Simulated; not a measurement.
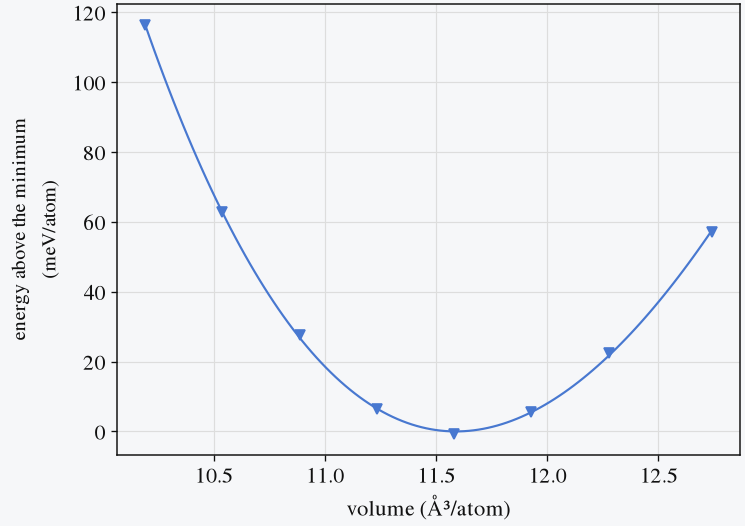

The figure shows the energy above the minimum against volume.

Calculation: third-order Birch-Murnaghan fit to density functional energies at scaled volumes of the given relaxed cell, shape and atoms relaxed at each volume (as far as symmetry leaves them free); energies count from the fitted minimum; plane waves with PAW datasets, Γ-centred k mesh. Level: r2SCAN, collinear spin. The state reached is ferromagnetic.

Q: For which of these solids was it computed?
A. Co₃W, Pm-3m (No. 221)
B. Fe₇Co, Im-3m (No. 229)
C. CrB₂, P6/mmm (No. 191)

A: B, Fe₇Co: energy above the minimum from −0.8 meV/atom to 116.4 meV/atom, V0 11.59 Å³/atom, B0 185 GPa. The others give: Co₃W, energy above the minimum from 0.0 meV/atom to 190.4 meV/atom, V0 11.32 Å³/atom, B0 294 GPa; CrB₂, energy above the minimum from −0.1 meV/atom to 104.8 meV/atom, V0 7.844 Å³/atom, B0 235 GPa.

For Co₃W, limits of the calculation: state may not be the lowest.

For CrB₂, limits of the calculation: state may not be the lowest.

For Fe₇Co, limits of the calculation: state may not be the lowest.

Cost: 24 of the runs behind this (inputs of 3 to 8 atoms) took 98 s to 7 min of wall time each (median 2.7 min), on 1 to 2 threads of various AMD EPYC and Intel Xeon processors. The hosts were shared, so the times are rough. The program was a development build.
